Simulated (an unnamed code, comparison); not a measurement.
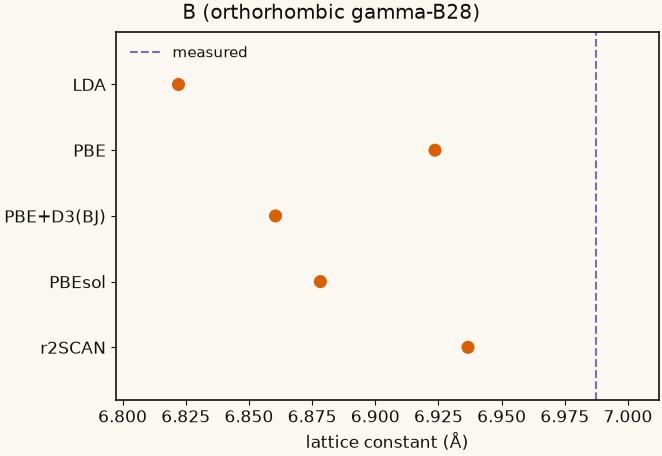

The figure shows the lattice constant c (Pnnm, standard setting) by several levels of theory beside the measured value for B (orthorhombic gamma-B28), space group Pnnm (No. 58).

Calculation (unnamed code): density functional and related methods for the ideal system with static nuclei, beside a published experiment.

The measurement: X-ray diffraction; recovered from high-pressure high-temperature synthesis in BN capsules.

Settings: LDA: 420 eV, k mesh 6×6×4, own relaxed cell; PBE: 420 eV, k mesh 6×6×4, own relaxed cell; PBE+D3(BJ): 420 eV, k mesh 6×6×4, own relaxed cell; PBEsol: 420 eV, k mesh 6×6×4, own relaxed cell; r2SCAN: 500 eV, k mesh 6×6×4, own relaxed cell.

Q: What is the measured value?

A: The measured value is 6.9873 Å.

Q: Which level comes nearest, and how far is each from the measurement?

A: Nearest: r2SCAN. From nearest to farthest: r2SCAN 6.937 (−0.7 %); PBE 6.924 (−0.9 %); PBEsol 6.878 (−1.6 %); PBE+D3(BJ) 6.861 (−1.8 %); LDA 6.822 (−2.4 %) (values in Å).

Q: Do the levels err to one side?

A: All levels lie below the measurement.

Caveats: about the measurement and the calculation: same axis of the same Pnnm cell; measured presumably at room temperature, computed with static nuclei.

Wall times with 28 atoms in the input, where recorded: PBE single point, 8.7 s; PBE cell relaxation, 60 s; PBE+D3(BJ) cell relaxation, 97 s; LDA cell relaxation, 98 s; PBEsol cell relaxation, 99 s; r2SCAN cell relaxation, 2 min. They ran on 8 threads of Intel Xeon at 2.5 GHz (Skylake/Cascade Lake). Each time covers all that its run computed. The hosts were shared, and the unnamed code was a development build.
